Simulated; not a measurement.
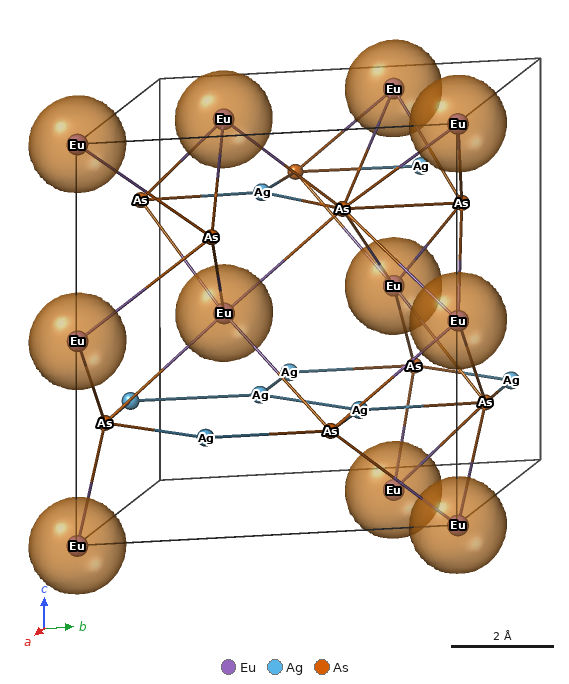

EuAgAs (cell with a defect). Isosurface of the spin density at +0.15 e/Å³ (orange), seen slightly off an axis. Sticks mark near contacts.

No Hubbard U on the f states and no spin–orbit coupling; spin-polarised.

Method: DFT PBE, scalar-relativistic, plane waves, PAW.

The density is the valence pseudo-density of a PAW calculation; it isn't the true density close to the nuclei.

```yaml
crystal:
  lattice:
    - [0.00000, -7.87447, 0.00000]
    - [6.81949, 3.93724, 0.00000]
    - [0.00000, 0.00000, 8.01600]
  atoms:
    - { symbol: Eu, position: [0.34649, 0.69052, 0.99658] }
    - { symbol: Eu, position: [0.67400, 0.31570, 0.99266] }
    - { symbol: Eu, position: [0.98183, 0.99929, 0.99605] }
    - { symbol: Eu, position: [0.34711, 0.69060, 0.50550] }
    - { symbol: Eu, position: [0.67388, 0.31693, 0.50894] }
    - { symbol: Eu, position: [0.98167, 0.99975, 0.50588] }
    - { symbol: Ag, position: [0.31480, 0.33748, 0.75139] }
    - { symbol: As, position: [0.66479, 0.93949, 0.75113] }
    - { symbol: Ag, position: [0.01875, 0.68980, 0.75058] }
    - { symbol: Ag, position: [0.67509, 0.67308, 0.25050] }
    - { symbol: Ag, position: [0.99816, 0.33987, 0.25110] }
    - { symbol: Ag, position: [0.32877, 0.99515, 0.25125] }
    - { symbol: Ag, position: [0.33574, 0.33699, 0.25035] }
    - { symbol: As, position: [0.66645, 0.00230, 0.25108] }
    - { symbol: As, position: [0.99927, 0.66853, 0.25135] }
    - { symbol: As, position: [0.66497, 0.62620, 0.75213] }
    - { symbol: As, position: [0.00446, 0.35707, 0.75063] }
    - { symbol: As, position: [0.33217, 0.02299, 0.75066] }
```

### Where is the spin, and how is it ordered?

The largest spin moments sit on Eu: +6.7 μB (×6) in one cell of 18 atoms, with smaller moments on other sites: As (up to −0.07 μB): parallel moments (a ferromagnetic arrangement) in this solution. The cell of the calculation (18 atoms) carries 41.1 μB of net spin moment.

Run time: the PBE relaxation behind this (18 atoms in its input) took 21 min of wall time on 8 threads of Arm Neoverse V2, with a peak memory of 4.6 GiB. The command was `dft run input.yaml --threads 8 --pin off --max-ram 14336MiB --backend cpu --events-out ev --progress --plain --runs-dir out`. The host was shared, so the time is rough. The program was a development build.
